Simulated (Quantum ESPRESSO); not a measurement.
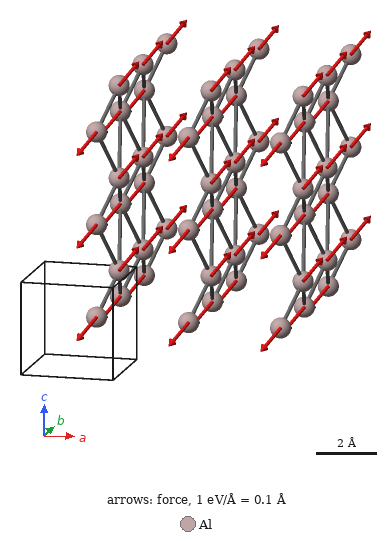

Starting geometry of solid Al (set up in P-1) with the computed forces as red arrows. Style: ball-and-stick. Shown: the cell of the calculation, repeated 3 × 3 × 3 with one cell outlined, slightly off an axis.

The run lets the atoms move in a fixed cell.

Theory: Kohn-Sham DFT of a periodic cell, PBE with D3(BJ), PseudoDojo 0.4.1 SR PBE standard in Quantum ESPRESSO 7.5.

Input file:
```python
import numpy as np
from ase.calculators.espresso import Espresso, EspressoProfile
from ase.io import read

atoms = read('POSCAR')

input_data = {
    'control': {'calculation': 'scf', 'prefix': 'pwscf', 'outdir': './tmp', 'tprnfor': True, 'tstress': True, 'disk_io': 'low'},
    'system': {'ecutwfc': 40.0, 'nbnd': 8, 'occupations': 'smearing', 'smearing': 'gaussian', 'degauss': 0.00183747, 'vdw_corr': 'grimme-d3', 'dftd3_version': 4},
    'electrons': {'conv_thr': 4e-10, 'electron_maxstep': 120, 'mixing_beta': 0.2},
}
pseudopotentials = {'Al': 'Al.upf'}
profile = EspressoProfile(command='pw.x', pseudo_dir='pseudo')
dft = Espresso(profile=profile, input_data=input_data, pseudopotentials=pseudopotentials, kpts=(8, 8, 8), koffset=(0, 0, 0))
atoms.calc = dft

from ase.optimize import BFGSLineSearch
done = BFGSLineSearch(atoms, trajectory='opt.traj').run(fmax=0.02, steps=30)
print('converged', done)
print(f'energy {atoms.get_potential_energy():.8f} eV')
print('forces (eV/A)')
print(np.round(atoms.get_forces(), 6))
print('stress (eV/A^3, Voigt)')
print(np.round(atoms.get_stress(), 8))
print(f'Fermi level {dft.get_fermi_level():.4f} eV')
```

Run as
```bash
OMP_NUM_THREADS=1 python run.py
```

**Is this structure relaxed? If not, where do the atoms go?**

It isn't relaxed: the largest force vector, on Al atoms, is 11.88 eV/Å. The final displacements follow the starting forces only in part (cosine between the two patterns 0.72). Over 8 geometry steps the energy falls by 2228 meV per atom. The largest force component goes from 8.7 to 0.014 eV/Å. The largest moves, 0.61 Å, are those of Al atoms. The cell doesn't change. Near-neighbour distances that change, for instance: Al–Al 3.830 → 2.759 Å, Al–Al 1.862 → 2.753 Å, Al–Al 3.636 → 2.757 Å, Al–Al 3.468 → 2.755 Å. New near contacts form, among them: Al–Al (3.47 → 2.75 Å), Al–Al (3.64 → 2.76 Å), Al–Al (3.83 → 2.76 Å). Among the angles between lasting bonds that change: Al–Al–Al 154.4° → 109.5°, Al–Al–Al 147.4° → 109.5°, Al–Al–Al 102.2° → 70.6°. The space group (tolerance 0.01 Å) goes from P-1 (No. 2) to Im-3m (No. 229).

Time and hardware: the PBE+D3(BJ) relaxation behind this (2 atoms in its input) took 9.3 min on one thread of Intel Xeon Platinum 8259CL (Skylake/Cascade Lake). The host was shared with other jobs.
